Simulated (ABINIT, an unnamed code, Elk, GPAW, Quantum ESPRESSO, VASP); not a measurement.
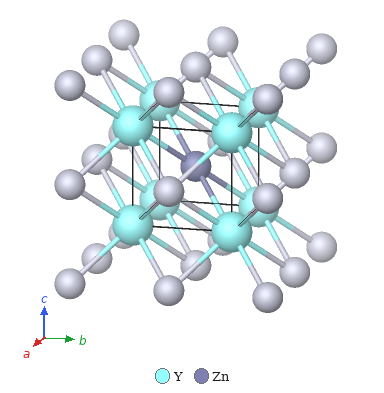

YZn, caesium chloride (CsCl, B2) type, space group Pm-3m (No. 221), a = 3.560 Å, b = 3.560 Å, c = 3.560 Å, α = 90.00°, β = 90.00°, γ = 90.00° (22.56 Å³/atom). A ball-and-stick picture of a crystal structure, seen slightly off an axis. The frame is the conventional unit cell; atoms at its boundary are shown with their periodic copies. The bonded neighbours beyond the faces are included, in fainter colours. The cell is a structure as deposited in the Crystallography Open Database.

The cell was scaled uniformly, at fixed shape and fractional positions, in six programs or potential sets. Alike in all runs: functional PBE; k mesh 8 × 8 × 8 on the run's cell of 2 atoms; occupations fermi-dirac, width 0.05 eV; no spin polarisation; no spin-orbit coupling.

Energies from Quantum ESPRESSO (SSSP 1.3 efficiency):

| volume (Å³/atom) | E − E(lowest point) (meV/atom) |
| --- | --- |
| 21.205 | 28.32 |
| 21.657 | 14.96 |
| 22.108 | 6.07 |
| 22.559 | 1.20 |
| 23.010 | 0.00 |
| 23.461 | 2.11 |
| 23.913 | 7.25 |

Fit a third-order Birch-Murnaghan equation of state to these points.

V0 = 22.94 Å³/atom (a0 = 3.580 Å), B0 = 60.8 GPa and B0′ = 3.9. V0 lies 1.7 % above the volume of the cell as given.

The same fit in all programs:

| program | V0 (Å³/atom) | a0 (Å) | B0 (GPa) | B0′ |
| --- | --- | --- | --- | --- |
| Quantum ESPRESSO (SSSP 1.3 efficiency) | 22.94 | 3.580 | 60.8 | 3.9 |
| ABINIT (JTH PAW PBE v2.0) | 22.94 | 3.580 | 61.4 | 3.7 |
| VASP (PBE potentials, release 64 Y_sv, Zn) | ? | ? | ? | ? |
| GPAW (PAW data 1.2.1) | 22.90 | 3.578 | 60.9 | 3.9 |
| unnamed-code LAPW (all-electron) | 22.94 | 3.580 | 60.8 | 3.9 |
| Elk (all-electron) | 22.94 | 3.580 | 60.8 | 3.9 |

What does VASP (PBE potentials, release 64 Y_sv, Zn) give?

V0 = 22.94 Å³/atom, a0 = 3.580 Å, B0 = 60.5 GPa and B0′ = 3.9. The other rows span 22.90 to 22.94 Å³/atom and 60.8 to 61.4 GPa.

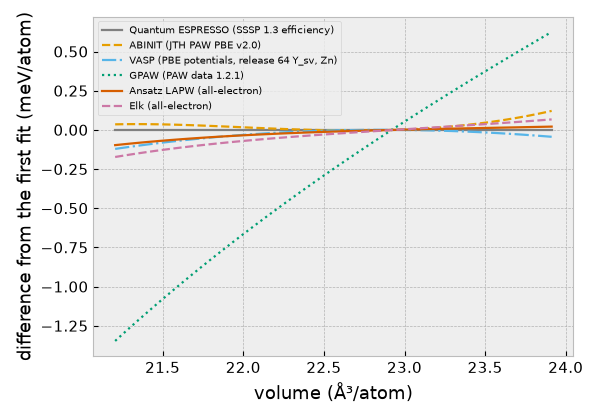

Each fitted curve, counted from its own minimum, less that of Quantum ESPRESSO (SSSP 1.3 efficiency). With one functional throughout, the spread comes from potentials, basis sets and numerical settings; B0′ is uncertain by a few tenths over so narrow a range.

Run times:

|  | Quantum ESPRESSO | ABINIT | VASP | GPAW | unnamed code | Elk |
| --- | --- | --- | --- | --- | --- | --- |
| wall time | – | – | – | – | 39 s | – |
| run on | 1 thread | 1 thread | 1 core | 1 thread | 1 thread | 4 threads |
| processor | Arm Neoverse V1 | Arm Neoverse V2 | Intel Xeon Platinum 8488C (Sapphire Rapids) | AMD EPYC 7R43 (Zen 3) | Intel Xeon 6975P-C (Granite Rapids) | Arm Neoverse V2 |
| launch command | `OMP_NUM_THREADS=1 pw.x -in pw.in > pw.out` | `abinit run.abi > log 2>&1` | `mpirun -np 1 vasp_std > vasp.out` | `OMP_NUM_THREADS=1 python run.py` | not recorded | `OMP_NUM_THREADS=4 elk` |

Each run was timed once on a shared host, so it is rough. The unnamed code's time covers its whole scan over volumes. A run may also have computed things that aren't shown. The unnamed code was a development build. Quantum ESPRESSO was version 7.5.
